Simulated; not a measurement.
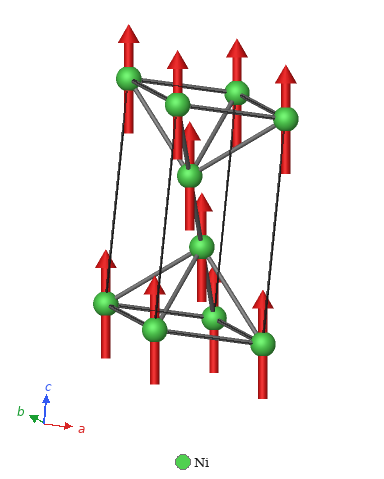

This ball-and-stick model is shown slightly off an axis. One cell (the run's own, in a reduced setting) is framed, with atoms on its boundary repeated. Arrows are the site magnetic moments above 0.25 μB; longer means larger, and red and blue are up and down (without spin-orbit coupling the axis itself is arbitrary).

This is the state reached for Ni. Setup: DFT LDA, scalar-relativistic, plane waves, PAW; a kinetic-energy cutoff of 420 eV, k-points about 0.43 Å⁻¹ apart, Gaussian smearing of 0.1 eV, collinear spins.

Q: Read the magnetic state from the picture.

A: Ferromagnetic (within this cell). Site moments: 3 Ni +0.6 μB. The net spin moment of the whole cell is 1.7 μB.

The structure was taken from a structure based on an entry of the Materials Project. The cell was then strained or its atoms displaced on purpose. A calculation with the program used it as input.

At this level of theory the run's own cell isn't at rest (compressed, at 9 GPa), so its distances can differ from those at equilibrium, the more so the softer the solid, and its magnetic state may change on relaxation.

The LDA single point behind this (3 atoms in its input) took 23 s (wall time) on 8 threads of AMD EPYC 7R13 (Zen 3), with a peak memory of 1.4 GiB. Launch command: `dft run input.yaml --threads 8 --pin off --max-ram 28672MiB --backend cpu --events-out ev --progress --plain --runs-dir out`. The host was shared, and the program was a development build.
